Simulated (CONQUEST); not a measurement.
# Energy of CsI along an even scaling of the cell

System: CsI (2 atoms in the cell).
Method: Kohn-Sham DFT of a periodic cell, PBEsol, PseudoDojo NC PBEsol, no spin polarisation (CONQUEST 1.3).

The 7 runs differ only in the geometry, by an even scaling of the cell at fixed fractional positions. The structure derives from an entry of the Crystallography Open Database.

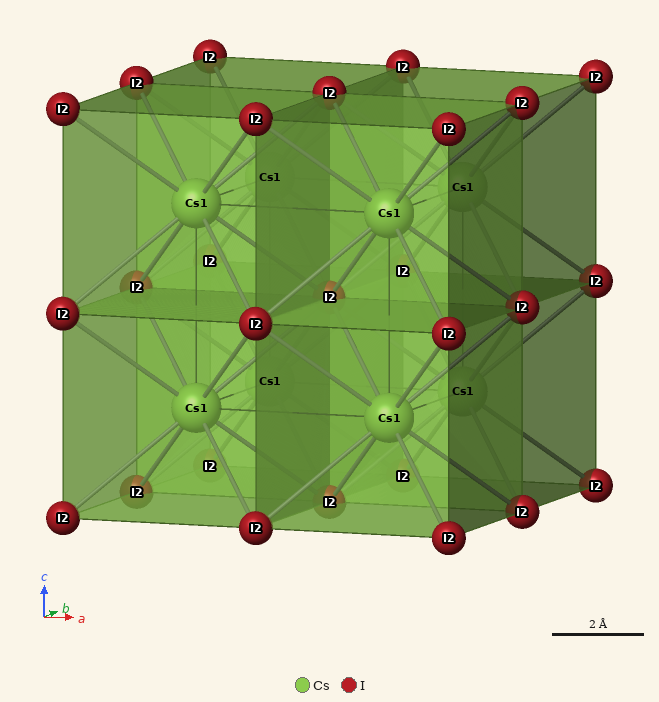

Figure 1. The structure of run 4 (polyhedral view of the cell of the calculation, seen slightly off an axis; polyhedra are completed across the faces of the cell; atoms are numbered from 1 in the order of the input).

**Input of run 4**
```
IO.Title CsI
IO.Coordinates coords.dat
IO.FractionalAtomicCoords T
IO.Iprint 2
IO.Iprint_init 1
General.NumberOfSpecies 2
General.PseudopotentialType hamann
AtomMove.TypeOfRun static
AtomMove.FullStress T
Grid.PointsAlongX 48
Grid.PointsAlongY 48
Grid.PointsAlongZ 48
DM.SolutionMethod diagon
Diag.MPMesh T
Diag.GammaCentred T
Diag.MPMeshX 6
Diag.MPMeshY 6
Diag.MPMeshZ 6
Diag.kT 0.00183747
minE.SCTolerance 1e-6
SC.MaxIters 100
IO.AtomChargeOutput T
%block ChemicalSpeciesLabel
1 132.910 Cs
2 126.900 I
%endblock
```

Command:
```bash
OMP_NUM_THREADS=1 Conquest
```

Lattice vectors (Å) and fractional positions of run 4:
```
   4.566700    0.000000    0.000000
   0.000000    4.566700    0.000000
   0.000000    0.000000    4.566700
Cs  0.000000  0.000000  0.000000
I   0.500000  0.500000  0.500000
```

Run 5 has the same physical settings and fractional positions; its lattice vectors (Å) are:
```
   4.596944    0.000000    0.000000
   0.000000    4.596944    0.000000
   0.000000    0.000000    4.596944
```

**Results, with one run withheld**

| run | volume per atom (Å³) | free energy per atom, from the lowest run given (meV) | pressure (GPa) | gap on the mesh (eV) |
| --- | --- | --- | --- | --- |
| 1 | 44.762 | 0.58 | 0.26 | 3.94 |
| 2 | 45.714 | 0.00 | −0.04 | 3.94 |
| 3 | 46.666 | 1.04 | −0.32 | 3.87 |
| 4 | 47.619 | 3.60 | −0.53 | 3.80 |
| 5 | 48.571 | ? | ? | ? |
| 6 | 49.523 | 12.48 | −0.94 | 3.67 |
| 7 | 50.476 | 18.37 | −1.07 | 3.61 |

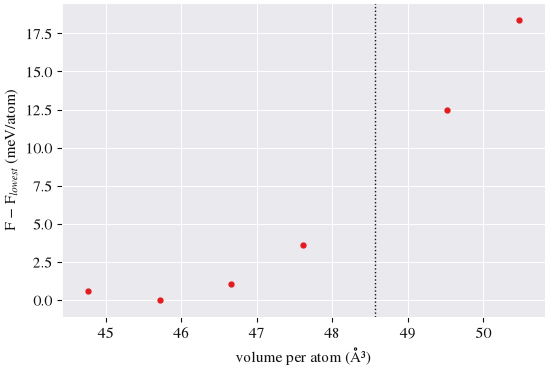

Figure 2. Free energy per atom of the runs given; the dotted line marks run 5.

Estimate the energy of run 5 from the others.

A cubic polynomial in V^(−2/3) (the Birch–Murnaghan form), fitted to the 6 runs given, misses them by at most 0.03 meV per atom. With x = V^(−2/3) − 0.07636 Å⁻², it reads F = 2.8866 − 2868 x + 6.8221e+05 x² + 8.3032e+06 x³ (meV per atom). At run 5 it gives 7.48 meV per atom, and the run itself gives 7.45. The slope of the fit gives a pressure −dF/dV of −0.75 GPa there, and the run prints −0.75 GPa. The fit has its minimum at 45.565 Å³ per atom, where V d²F/dV² gives 14.1 GPa: the bulk modulus at this level, since symmetry fixes the shape and the positions. The gap on the mesh lies between 3.61 eV (run 7) and 3.94 eV (run 2); run 5 has 3.73 eV. These are gaps of this functional on this mesh, which can miss the band edges; they aren't the measured gap.

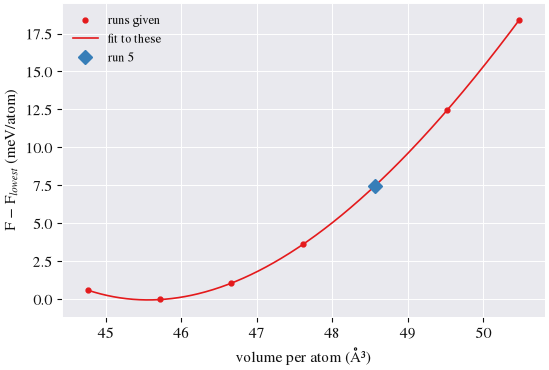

Figure 3. The fit and the withheld run.

**Some lines of the output (run 5)**
```
[...]
      Using Fermi-Dirac smearing
          DFT Total Energy                 :       -36.422469361015970 Ha
          DFT Total Energy                 :       -36.425610705734258 Ha
          DFT Total Energy                 :       -36.425666280310537 Ha
          DFT Total Energy                 :       -36.425674169238235 Ha
          DFT Total Energy                 :       -36.425674352065144 Ha
          DFT Total Energy                 :       -36.425674352296141 Ha
          DFT Total Energy                 :       -36.425674353710022 Ha
      |* DFT total energy        =       -36.425674353710022 Ha
    force: Average pressure:     -0.74503237 GPa
```

Notes: With a small basis of atomic orbitals these values can differ much from converged plane-wave results.

Run times: 7 timed runs behind this (PBEsol equation of state) took 35 to 38 s of wall time each (median 36 s), on one thread of Intel Xeon 6975P-C (Granite Rapids). The hosts were shared with other jobs, which can slow a run.
